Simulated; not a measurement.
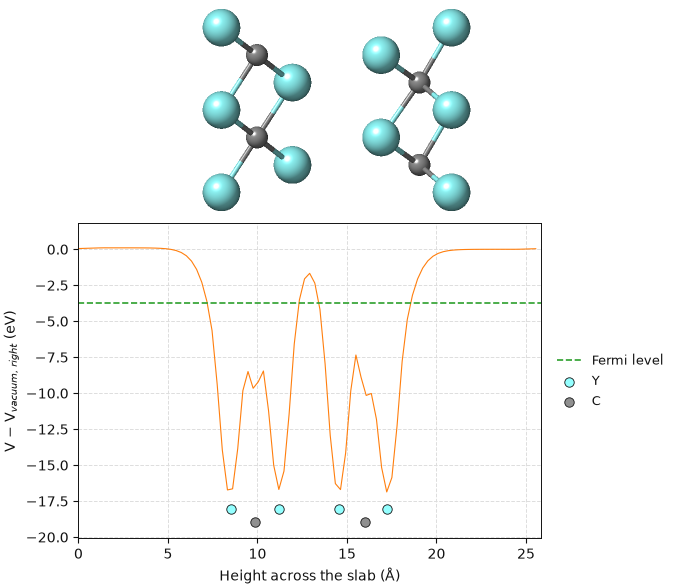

Plane-averaged electrostatic potential energy of an electron across the slab; circles at the bottom mark the heights of the atoms (positions after relaxation). The structure is drawn too.

System: a (001) slab cut from Y₂C (R-3m), ended by Y planes, 6 atoms in the cell. Starting structure of the relaxation:

```
Y C
1.0
     3.60713    0.00000    0.00000
    -1.80356    3.12387    0.00000
     0.00000    0.00000   25.83198
Y C
4 2
Direct
  0.00000 0.00000 0.32905
  0.33333 0.66667 0.43329
  0.66667 0.33333 0.56671
  0.00000 0.00000 0.67095
  0.66667 0.33333 0.38117
  0.33333 0.66667 0.61883
```

Level of theory: DFT PBE, scalar-relativistic, plane waves, PAW, no spin polarisation, 9×9×1 k mesh, Gaussian smearing of 0.1 eV.

> Read off the work function of each face.

The work function is 3.76 eV at the right face and 3.86 eV at the left.

> How thick are slab and vacuum?

The outermost atoms are 8.7 Å apart, which leaves 17.1 Å of vacuum in a cell 25.8 Å high.

> Do the two faces differ, and what does that say about the slab's dipole?

The vacuum levels differ by 0.10 eV, so the slab carries a dipole along its normal. Atoms held fixed in the relaxation can make the faces differ, or add to their difference.

The PBE relaxation behind this (6 atoms in its input) took 57 s of wall time on one thread (processor not recorded). The program was a development build.
